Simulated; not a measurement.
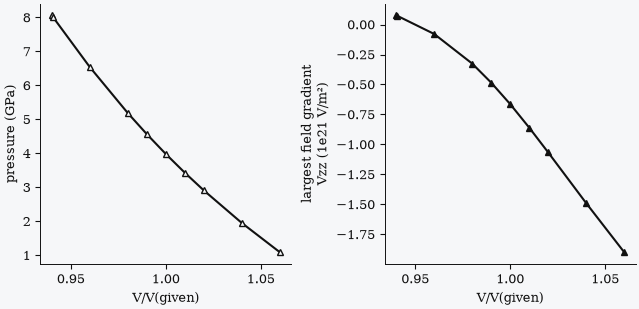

Computed with an electronic-structure code: periodic Kohn-Sham DFT of a crystal at fixed atoms, scaled to the stated factor times the given cell; pressure positive in compression. Level: PBE, no spin-orbit coupling.

- method: all-electron PAW
- relativity: scalar
- k mesh: 12×12×7
- occupations: Fermi–Dirac
- smearing width: 0.05 eV
- nucleus: Gaussian

Starting cell:
```
Pb
1.0
     3.48000    0.00000    0.00000
    -1.74000    3.01377    0.00000
     0.00000    0.00000    5.59000
Pb
2
Cartesian
  0.0000 2.0092 1.3975
  1.7400 1.0046 4.1925
```

Caption: Pressure and largest field gradient Vzz against V/V(given) for Pb, space group P6_3/mmc (No. 194).

V(given) is 29.31 Å³/atom.

The pressure falls from 8.061 GPa at V/V(given) 0.9400 to 1.087 GPa at 1.0600. The largest field gradient Vzz falls from 0.076 1e21 V/m² at V/V(given) 0.9400 to −1.899 1e21 V/m² at 1.0600.

Note: field gradient without spin-orbit coupling on heavy atoms; no gap: field gradients move with the k mesh; no spin-orbit coupling on heavy atoms; the volumes run don't bracket the minimum of the energy, so any equilibrium value is extrapolated; the atomic fractions, and in a volume scan the shape, are frozen while scaling, which makes layered, chain and framework solids too stiff.

Timing: 10 timed runs behind this (inputs of 2 atoms) needed 8.6 to 14 s of wall time each (median 8.9 s), on one thread of Intel Xeon Platinum 8375C (Ice Lake). Launch command: `dft run input.yaml --threads 1 --pin off --max-ram 3072MiB --backend cpu --events-out ev --progress --plain --runs-dir out`. The hosts were shared, so the times are rough. The program was a development build.
